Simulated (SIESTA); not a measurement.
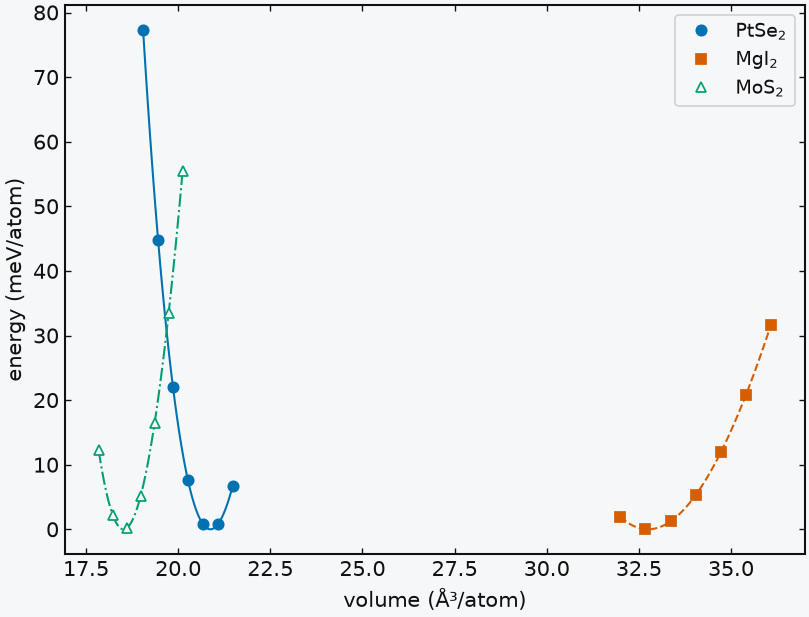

The picture above shows the energy against volume, with one curve for each compound, for MgI₂, MoS₂ and PtSe₂ (all in space group P-3m1 (No. 164)).

Computed with SIESTA 5.4.2: DFT in numerical atomic orbitals with pseudopotentials, no spin polarisation; energies at scaled volumes of the given cell, shape and fractions fixed, counted from the fit's minimum, third-order Birch-Murnaghan fit. Level: LDA.

occupations Fermi–Dirac; smearing width 0.05 eV; potentials PseudoDojo 0.4 standard, converted to PSML, two zetas on semicore shells.

Settings that differ: PtSe2: k mesh 8×8×5; MgI2: k mesh 8×8×4; MoS2: k mesh 9×9×4.

### Order the curves by fitted equilibrium volume, smallest first.

MoS₂ 18.518, PtSe₂ 20.874, MgI₂ 32.745 Å³/atom.

### Order the curves by fitted bulk modulus, smallest first.

MgI₂ 35.6, PtSe₂ 129.7, MoS₂ 149.1 GPa.

Note: mulliken charges of long orbitals (MgI2, MoS2); short basis over semicore shells (PtSe2); spin-orbit coupling left out, heavy elements (PtSe2); the atomic fractions, and in a volume scan the shape, are frozen while scaling, which makes layered, chain and framework solids too stiff.

Timing: 3 timed runs behind this (LDA equation of state; inputs of 3 atoms) needed 2.9 to 8.3 min of wall time each, on one thread of Arm Neoverse V1 or Intel Xeon Platinum 8259CL (Skylake/Cascade Lake). The hosts were shared, so the times are rough.
